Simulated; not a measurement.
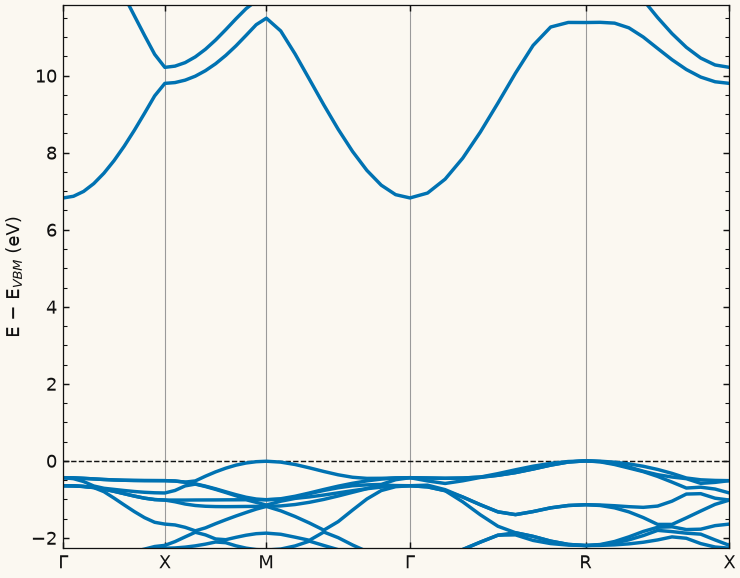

Band structure of cubic perovskite-type NaMgF₃, space group Pm-3m (No. 221), 5 atoms in the cell (cubic a = 3.951 Å). Method: r2SCAN, all-electron LAPW, no spin polarisation, no spin-orbit coupling, 7×7×7 k mesh, Fermi-Dirac smearing of 0.05 eV. Energies are counted from the top of the valence band.

The material is gapped. The gap along this path is 6.83 eV and indirect, from the valence-band top at R to the conduction-band bottom at Γ; the smallest direct gap is 7.26 eV, at Γ. At M the top valence band lies only 0.01 eV lower. Three bands meet at the valence-band top at R: it is triply degenerate (spin aside). The top valence band spans 0.6 eV and the lowest conduction band 4.7 eV. The direct gaps are 11.50 eV at M, 11.38 eV at R and 7.26 eV at Γ.

LDA, GGA and most meta-GGA functionals understate gaps. The cell is at −4 GPa in this functional. NaMgF3 is cubic only at high temperature; at room temperature it is distorted.

Run time: a run of the r2SCAN band structure behind this (5 atoms in its input) needed 15 s on 4 threads of Intel Xeon at 2.5 GHz (Skylake/Cascade Lake), with a peak memory of 0.44 GiB. The host was shared, so the time is rough. The program was a development build.
